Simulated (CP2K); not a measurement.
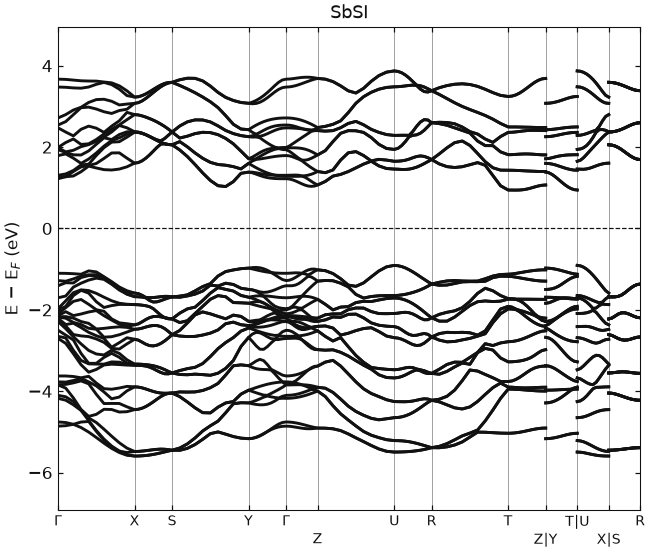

Band structure. Energies are counted from the Fermi level.

Q: Which Bravais lattice do the labels of the path belong to?

A: A primitive orthorhombic lattice: the path Γ–X–S–Y–Γ–Z–U–R–T–Z|Y–T|U–X|S–R runs through the special points of its Brillouin zone.

Calculation on SbSI, space group Pnma, 12 atoms in the cell; a = 8.49 Å, b = 4.16 Å, c = 10.10 Å, α = 90.00°, β = 90.00°, γ = 90.00°.

Method: TB-mBJ, POTENTIAL_UZH I GTH-PBE-q7, Sb GTH-PBE-q5, S GTH-PBE-q6; TZVP-MOLOPT-PBE-GTH basis, no spin polarisation, no spin-orbit coupling, 3×7×3 k mesh, Fermi-Dirac smearing of 0.05 eV (CP2K 2026.2).

Q: What does the band structure say about the gap?

A: The material is gapped. The gap along this path is 1.85 eV and indirect, from the valence-band top at U to the conduction-band bottom at T; the smallest direct gap is 2.03 eV, between T and Z. At Y the top valence band lies only 0.07 eV lower.

Q: How many bands meet at the valence-band top?

A: Two bands meet at the valence-band top at U: it is doubly degenerate (spin aside).

Q: What are the direct gaps at Z, Y and R?

A: The direct gaps are 2.08 eV at Z, 2.36 eV at Y and 3.06 eV at R.

This is a model potential without an energy functional, so only levels have meaning. The potentials were made for another functional. The basis of atomic orbitals isn't converged, which shifts gaps and empty levels. Spin-orbit coupling is left out, which matters for I and Sb. In reduced coordinates of the cell that was run, X is (0, −0.5, 0), S is (−0.5, −0.5, 0), Y is (−0.5, 0, 0), Z is (0, 0, −0.5), U is (0, −0.5, −0.5), R is (−0.5, −0.5, −0.5) and T is (−0.5, 0, −0.5).

Cost: the TB-mBJ band structure behind this (12 atoms in its input) needed 40 s on 8 MPI ranks of Arm Neoverse V1. Command: `OMP_NUM_THREADS=1 mpirun -n 8 cp2k.psmp -i sbsi_bands.inp -o sbsi_bands.out`. The host was shared with other jobs.
